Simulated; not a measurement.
System GaF3 (space group R-3c, No. 167); source of the atomic positions: coordinates from a relaxation with DFT, PBE, plane waves, PAW.

```yaml
crystal:
  lattice:
    - [5.11281, 0.00000, 0.00000]
    - [-2.55640, 4.42782, 0.00000]
    - [0.00000, 0.00000, 13.25744]
  atoms:
    - { symbol: Ga, position: [0.00000, 0.00000, 0.50000] }
    - { symbol: Ga, position: [0.66667, 0.33333, 0.33333] }
    - { symbol: F, position: [0.39523, 0.39523, 0.25000] }
    - { symbol: F, position: [0.60477, 0.00000, 0.25000] }
    - { symbol: F, position: [0.00000, 0.60477, 0.25000] }
    - { symbol: F, position: [0.93810, 0.27143, 0.41667] }
    - { symbol: F, position: [0.72857, 0.66667, 0.41667] }
    - { symbol: F, position: [0.33333, 0.06190, 0.41667] }
    - { symbol: Ga, position: [0.66667, 0.33333, 0.83333] }
    - { symbol: Ga, position: [0.33333, 0.66667, 0.66667] }
    - { symbol: F, position: [0.06190, 0.72857, 0.58333] }
    - { symbol: F, position: [0.27143, 0.33333, 0.58333] }
    - { symbol: F, position: [0.66667, 0.93810, 0.58333] }
    - { symbol: F, position: [0.60477, 0.60477, 0.75000] }
    - { symbol: F, position: [0.39523, 0.00000, 0.75000] }
    - { symbol: F, position: [0.00000, 0.39523, 0.75000] }
    - { symbol: Ga, position: [0.33333, 0.66667, 0.16667] }
    - { symbol: Ga, position: [0.00000, 0.00000, 0.00000] }
    - { symbol: F, position: [0.72857, 0.06190, 0.91667] }
    - { symbol: F, position: [0.93810, 0.66667, 0.91667] }
    - { symbol: F, position: [0.33333, 0.27143, 0.91667] }
    - { symbol: F, position: [0.27143, 0.93810, 0.08333] }
    - { symbol: F, position: [0.06190, 0.33333, 0.08333] }
    - { symbol: F, position: [0.66667, 0.72857, 0.08333] }
```

Describe how the polyhedra about Ga are linked (bonds: F–Ga below 2.2 Å).

Ga: GaF6 octahedron, sharing corners with six neighbours.

They form a three-dimensional framework of corner-sharing octahedra.

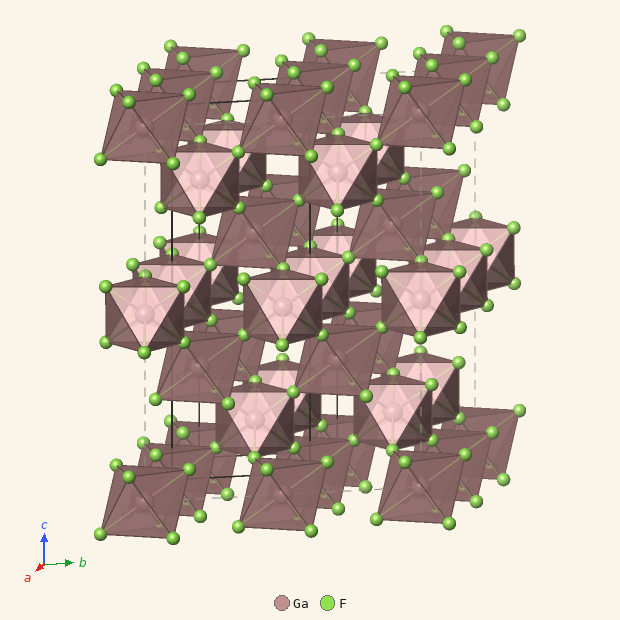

Polyhedra are drawn about Ga (bonds: F–Ga below 2.2 Å); other atoms are plain spheres.

The PBE relaxation behind this (8 atoms in its input) took 33 s (wall time) on 2 threads (processor not recorded). Launch command: `dft run input.yaml --threads 2 --pin off --max-ram 18432MiB --backend cpu --events-out ev --progress --plain --runs-dir out`. The program was a development build.
